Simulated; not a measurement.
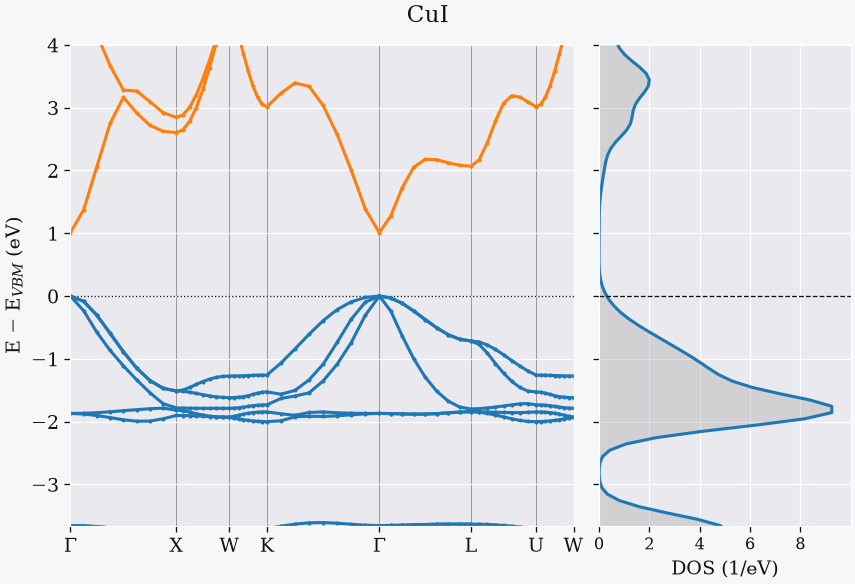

Band structure and density of states. Energies are counted from the top of the valence band. The path runs straight from each named point to the next. The DOS curve is built from the levels of the k mesh with Gaussians 0.55 eV wide, which also blur the band edges; ripples of that width can come from the mesh.

Input of the run:

```yaml
crystal:
  lattice:
    - [0.0, 3.0315, 3.0315]
    - [3.0315, 0.0, 3.0315]
    - [3.0315, 3.0315, 0.0]
  atoms:
    - { symbol: I, position: [0.0, 0.0, 0.0] }
    - { symbol: Cu, position: [0.75, 0.75, 0.75] }
kpoints:
  mp_grid: { grid: [8, 8, 8] }
  band_path:
    path:
      - [0.0, 0.0, 0.0]
      - [0.5, 0.0, 0.5]
      - [0.5, 0.25, 0.75]
      - [0.375, 0.375, 0.75]
      - [0.0, 0.0, 0.0]
      - [0.5, 0.5, 0.5]
      - [0.625, 0.25, 0.625]
      - [0.5, 0.25, 0.75]
    npoints: 8
scf:
  occupations: { method: fermi_dirac, width: 0.05 }
hamiltonian:
  xc: pbesol
  pseudopotentials: { kind: all_electron, lapw: { basis_error: 0.001 } }
output:
  forces: true
  stress: true
  eigenvalues: true
```

System: zincblende CuI, space group F-43m (No. 216), 2 atoms in the primitive cell.

Computed with an electronic-structure code: PBEsol, all-electron LAPW, no spin polarisation, no spin-orbit coupling, 8×8×8 k mesh, Fermi-Dirac smearing of 0.05 eV.

### Metal, semiconductor or insulator, and what is the gap?

The bands leave a gap. The gap along this path is 1.01 eV and direct: both edges lie at Γ.

### How many bands meet at the valence-band top?

Three bands meet at the valence-band top at Γ: it is triply degenerate (spin aside).

### What are the direct gaps at X, L and K?

The direct gaps are 4.11 eV at X, 2.78 eV at L and 4.27 eV at K.

Spin-orbit coupling is left out, which matters for I. LDA, GGA and most meta-GGA functionals understate gaps.

Time and hardware: the PBEsol band structure behind this (2 atoms in its input) took 31 s (wall time) on one thread of Arm Neoverse V1, with a peak memory of 0.31 GiB. Launch command: `dft run input.yaml --threads 1 --pin off --max-ram 3072MiB --backend cpu --events-out ev --progress --plain --runs-dir out`. The host was shared, so the time is rough. The program was a development build.
